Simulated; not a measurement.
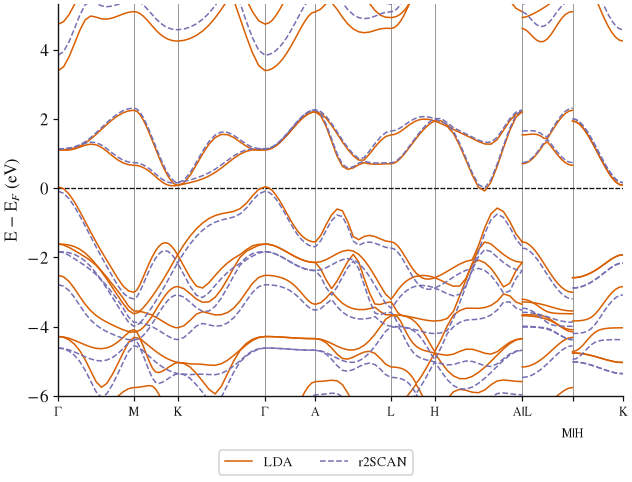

Band structures of PtS$_{2}$, space group P-3m1, 3 atoms in the cell, by two methods on the same cell. Each is counted from its own Fermi level.

Question: What changes from one method to the other?

Answer: LDA gives a metal and r2SCAN gives a gap of 0.10 eV along the path. Over the top 3 filled bands the two differ by 0.24 eV on average.

Settings. LDA: DFT LDA, scalar-relativistic, plane waves, PAW, no spin polarisation, 12×12×8 k mesh, 420 eV cutoff, Gaussian smearing of 0.01 eV. r2SCAN: DFT r2SCAN, scalar-relativistic, plane waves, PAW, no spin polarisation, 12×12×8 k mesh, 500 eV cutoff, Gaussian smearing of 0.01 eV.

The atoms aren't at rest in this cell (largest force 0.3 eV/Å), so the relaxed material can differ. Spin-orbit coupling is left out, which matters for Pt.

Wall time of the runs with 3 atoms in the input: LDA single point, 49 s; r2SCAN single point, 75 s. They ran on one thread of Arm Neoverse V1. Each time covers all that its run computed. The hosts were shared, and the program was a development build.
